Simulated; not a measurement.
System: Cu, space group P6_3/mmc (No. 194), 4 atoms in the cell. The cell is scaled at fixed shape and fractional positions; at the middle volume, a = 2.531 Å, c = 8.262 Å (hexagonal axes). Level of theory: PBEsol, built-in PAW, no spin polarisation, no spin-orbit coupling, 12×12×4 k mesh, 420 eV cutoff, Fermi-Dirac smearing of 0.05 eV.

It is a metal. At 11.46 Å³/atom some levels near the Fermi level are M single above at +0.38 eV, L double above at +0.09 eV and M single below at −0.64 eV (named by k point, degeneracy and side).

Q: How does each level move against the Fermi level from 10.77 Å³/atom to 12.14 Å³/atom?

A: M single above goes from +0.27 to +0.48 eV, L double above goes from +0.05 to +0.13 eV and M single below goes from −0.80 to −0.51 eV.

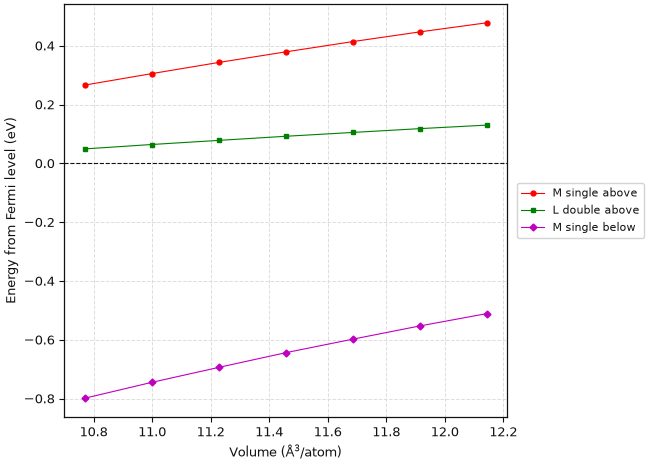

Levels at named k points against volume, from the Fermi level of each run. Each is named by its point, its degeneracy (spin aside) and its side of the Fermi level at the middle volume, where it is the nearest level on that side.

| volume | M single above (eV) | L double above (eV) | M single below (eV) |
| --- | --- | --- | --- |
| 10.77 Å³/atom | 0.27 | 0.05 | −0.80 |
| 11.00 Å³/atom | 0.30 | 0.06 | −0.74 |
| 11.23 Å³/atom | 0.34 | 0.08 | −0.69 |
| 11.46 Å³/atom | 0.38 | 0.09 | −0.64 |
| 11.69 Å³/atom | 0.41 | 0.10 | −0.60 |
| 11.91 Å³/atom | 0.45 | 0.12 | −0.55 |
| 12.14 Å³/atom | 0.48 | 0.13 | −0.51 |

The PAW data sets were made with another functional. This isn't the form of Cu at room conditions, which is fcc. The Fermi level is that of this mesh and smearing. The pressure runs from 10 to −10 GPa along the series.

Run times: 7 timed runs behind this (PBEsol single point; inputs of 4 atoms) took 3.5 to 4.9 s of wall time each (median 3.6 s), on one thread of Intel Xeon at 2.3 GHz. Launch command: `dft run input.yaml --threads 1 --pin off --max-ram 3584MiB --backend cpu --events-out ev --progress --plain --runs-dir out`. The hosts were shared, so the times are rough. The program was a development build.
